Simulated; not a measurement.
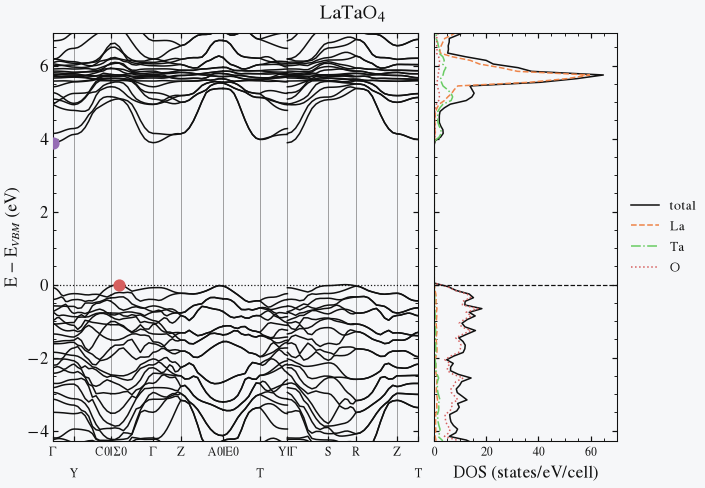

What does this figure show?

Band structure and density of states of LaTaO4, space group Cmc2_1 (No. 36), 12 atoms in the cell, LaTaO4 type. DFT r2SCAN, scalar-relativistic, plane waves, PAW, no spin polarisation, 6×6×4 k mesh, 500 eV cutoff. Energies are counted from the top of the valence band. The partial curves are projected on Löwdin-orthogonalised atomic shells.

The material is gapped. The gap along this path is 3.89 eV and indirect, from the valence-band top between Σ0 and Γ to the conduction-band bottom at Γ; the smallest direct gap is 3.97 eV, at Γ. The top valence band spans 0.5 eV and the lowest conduction band 1.5 eV. The direct gaps are 5.41 eV at R, 4.42 eV at T and 4.37 eV at Z. By projected weight, the top eV of the valence band is O almost alone; the bottom eV of the conduction band is Ta (70 %), La (15 %) and O (15 %).

Spin-orbit coupling is left out, which matters for Ta.

Cost: the r2SCAN single point behind this (12 atoms in its input) needed 2.2 min on 4 threads of Arm Neoverse V2, with a peak memory of 2 GiB. The host was shared with other jobs. The program was a development build.
